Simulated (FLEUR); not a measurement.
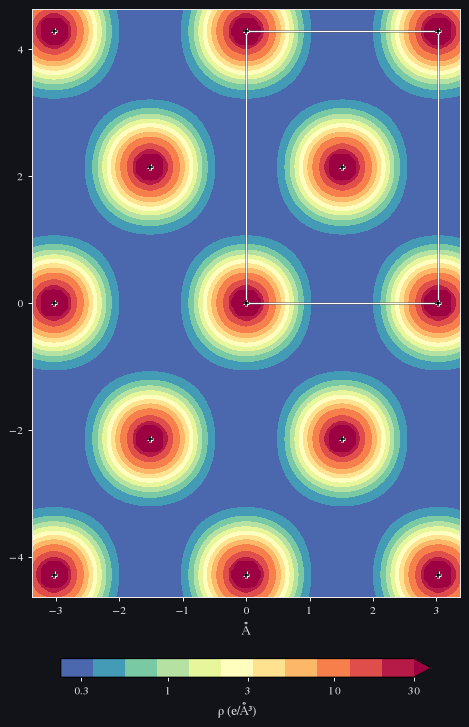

The electron density on a plane through atoms (crosses mark nuclei in the plane).

Theory: FLEUR, Kohn-Sham DFT of a periodic cell, PBEsol, all-electron.

Candidates:
A. AlRh, a = 2.98 Å, b = 2.98 Å, c = 2.98 Å, α = 90.00°, β = 90.00°, γ = 90.00°. Space group Pm-3m; a structure from a database of computed crystals, not necessarily the ambient phase.
B. V, a = 3.03 Å, b = 3.03 Å, c = 3.03 Å, α = 90.00°, β = 90.00°, γ = 90.00°. Space group Im-3m; spin-polarised.
C. TiAs, a = 3.68 Å, b = 3.68 Å, c = 6.02 Å, α = 90.00°, β = 90.00°, γ = 120.00°. Space group P6₃/mmc; a structure from a database of computed crystals, not necessarily the ambient phase.

Question: Which candidate gave the map?

Answer: Candidate B: V on the (011) plane of the conventional cell, which holds V. V–V (2.62 Å): ρ is about 0.28 e/Å³ halfway.

Cost: 3 timed runs behind this (PBEsol single point) took 45 s to 3.4 min of wall time each, on one thread of Arm Neoverse V2 or Intel Xeon Platinum 8488C (Sapphire Rapids). The hosts were shared with other jobs, which can slow a run.
